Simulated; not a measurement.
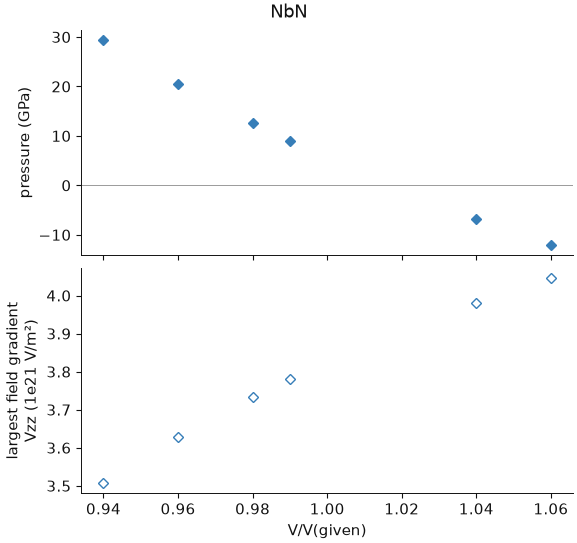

The figure shows the pressure and largest field gradient Vzz against V/V(given) for NbN, space group P6_3/mmc (No. 194).

Cell as given: a = 2.967 Å, b = 2.967 Å, c = 5.538 Å, α = 90.00°, β = 90.00°, γ = 120.00°; 4 atoms.

Method: periodic Kohn-Sham DFT of a crystal at fixed atoms, scaled to the stated factor times the given cell; pressure positive in compression. Level: PBE.

```
       setting            value
        method  frozen-core PAW
    relativity           scalar
        k mesh          14×14×7
   occupations      Fermi–Dirac
smearing width          0.05 eV
   wave cutoff           420 eV
       PAW set           soft_2
```

V(given) is 10.56 Å³/atom.

The points at V/V(given) 1.00, 1.01 and 1.02 are left out of the plot. What values does the calculation give there?

```
V/V(given)  pressure (GPa)  largest field gradient Vzz (1e21 V/m²)
      1.00             5.4                                   3.826
      1.01             2.1                                   3.869
      1.02            -1.0                                   3.909
```

Note: field gradient without spin-orbit coupling on heavy atoms; no gap: field gradients move with the k mesh; shape and atomic fractions are frozen while scaling, which makes layered, chain and framework solids too stiff.

Cost: 9 timed runs behind this (inputs of 4 atoms) took 2.8 to 29 s of wall time each (median 4.9 s), on one thread of various Arm Neoverse and Intel Xeon processors. Launch command: `dft run input.yaml --threads 1 --pin off --max-ram 4096MiB --backend cpu --events-out ev --progress --plain --runs-dir out`. The hosts were shared, and the program was a development build.
